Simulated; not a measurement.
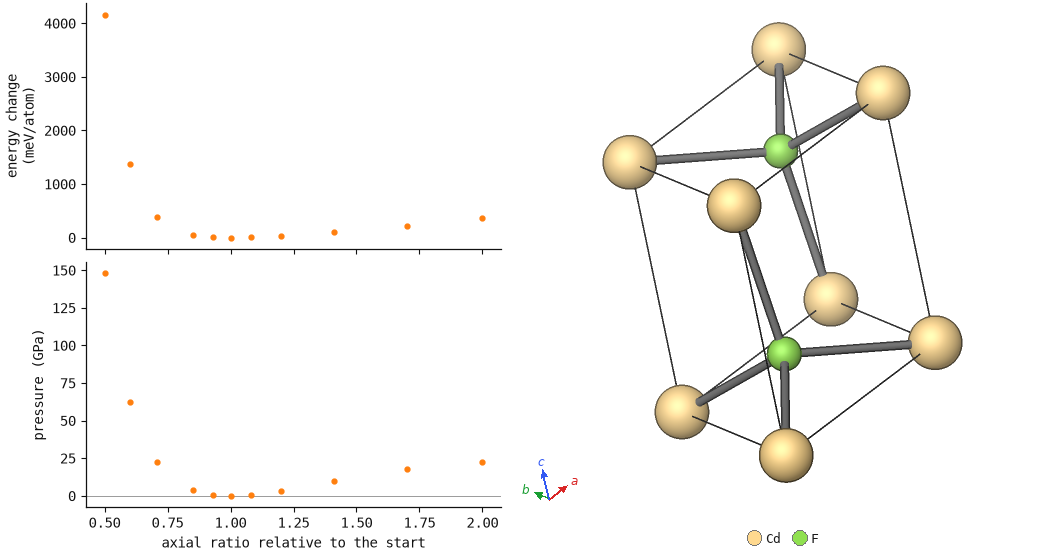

The figure shows the energy change and pressure against relative axial ratio for CdF₂, space group Fm-3m (No. 225). The cell is drawn beside the plot.

The given structure:
```yaml
crystal:
  lattice:
    - [0.00000, 2.69400, 2.69400]
    - [2.69400, 0.00000, 2.69400]
    - [2.69400, 2.69400, 0.00000]
  atoms:
    - { symbol: Cd, position: [0.00000, 0.00000, 0.00000] }
    - { symbol: F, position: [0.25000, 0.25000, 0.25000] }
    - { symbol: F, position: [0.75000, 0.75000, 0.75000] }
```

How it was computed, with an electronic-structure code: deformation of a crystal at fixed volume, lengths along the axis scaled against those across it, fractional coordinates fixed, by plane-wave density functional theory with PAW datasets, free energies less that of the undisturbed cell, pressure positive in compression; scalar-relativistic. Level: PBEsol, no spin polarisation.

```json
{"setting": "wave cutoff", "value": "420 eV"}
{"setting": "k mesh", "value": "8×8×8"}
{"setting": "occupations", "value": "Gaussian"}
{"setting": "smearing width", "value": "0.05 eV"}
{"setting": "k shift", "value": "(0, 0, 0) (mesh steps)"}
{"setting": "start", "value": "as given"}
{"setting": "path", "value": "trigonal"}
{"setting": "axis direction", "value": "(0.5774, 0.5774, 0.5774) (Cartesian unit vector)"}
```

**Where is the energy change lowest, and are there other minima?**

The lowest computed point is at relative axial ratio 1.00 (0 meV/atom), and no other minimum shows.

**Read off the course of the pressure.**

It goes from 148 GPa at relative axial ratio 0.50 to 22 GPa at 2.00, not monotonically, with a low of 0 GPa at 1.00, and changes sign near 0.98 and 1.03.

Caveats: reference crystal is not relaxed.

Time and hardware: 11 of the runs behind this (PBEsol single point; inputs of 3 atoms) needed 1.4 to 2.8 s of wall time each (median 2.5 s), on one thread (processor not recorded). The program was a development build.
